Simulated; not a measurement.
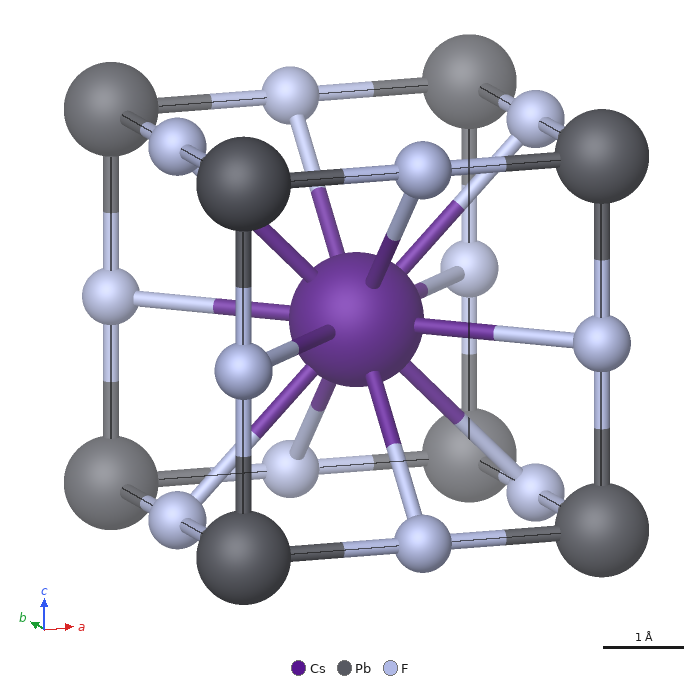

View slightly off an axis, drawn as a ball-and-stick model. Atoms at the boundary of the conventional unit cell (the box) are drawn once for each face, edge or corner they touch.

CsPbF$_{3}$, cubic perovskite, space group Pm-3m (No. 221), a = 4.834 Å, b = 4.834 Å, c = 4.834 Å, α = 90.00°, β = 90.00°, γ = 90.00°. Starting structure: a structure listed in the Materials Project. Earlier steps of the study may have refined or changed the cell and positions. It went into a calculation with the program.

This one geometry was computed with an electronic-structure code (DFT, plane waves, PAW) at six levels of theory: PBE, r2SCAN, LC-wPBE, PBE0, PBE with spin-orbit coupling and dielectric-dependent PBE0 (fraction 1/eps_inf of PBE). It was relaxed beforehand with r2SCAN.

Which level gives the highest pressure at this volume, and what does that say about its equilibrium volume?

Answer. Highest: PBE (1.9 GPa) and PBE with spin-orbit coupling (1.8 GPa), which points to the largest equilibrium volume. Lowest, with the smallest volume: r2SCAN (0.0 GPa). Levels within 0.5 GPa of each other can't be told apart.

How does the band gap change with the level of theory?

Answer. PBE with spin-orbit coupling: a gap of 1.69 eV, direct; PBE: a gap of 2.79 eV, direct; r2SCAN: a gap of 3.19 eV, direct; PBE0: a gap of 4.51 eV, direct; dielectric-dependent PBE0 (fraction 1/eps_inf of PBE): a gap of 5.11 eV, direct; LC-wPBE: a gap of 8.48 eV, direct.

Collect the results in a table.

Answer.
| level | cutoff (eV) | k-mesh of the run's cell | gap (eV) | pressure (GPa) |
| --- | --- | --- | --- | --- |
| PBE | 420 | 6×6×6 | 2.79 | 1.9 |
| r2SCAN | 500 | 6×6×6 | 3.19 | 0.0 |
| LC-wPBE | 420 | 4×4×4 | 8.48 | 0.8 |
| PBE0 | 420 | 4×4×4 | 4.51 | 0.9 |
| PBE with spin-orbit coupling | 420 | 6×6×6 | 1.69 | 1.8 |
| dielectric-dependent PBE0 (fraction 1/eps_inf of PBE) | 420 | 4×4×4 | 5.11 | 0.5 |

Gaps are taken on the k-mesh, the band path or extra points of each run.

Timing: 6 timed runs behind this (inputs of 5 atoms) took 2.9 to 46 s of wall time each (median 19 s), on 2 threads of AMD EPYC 7R13 (Zen 3), plus one NVIDIA H100 GPU for 4 of the runs. Among them: PBE band structure, 2.9 s on 2 threads; r2SCAN single point, 3.8 s on 2 threads; LC-wPBE single point, 22 s on one NVIDIA H100 GPU, with 2 threads; PBE0 single point, 25 s on one NVIDIA H100 GPU, with 2 threads. This isn't a like-for-like benchmark. The hosts were shared, and the program was a development build.
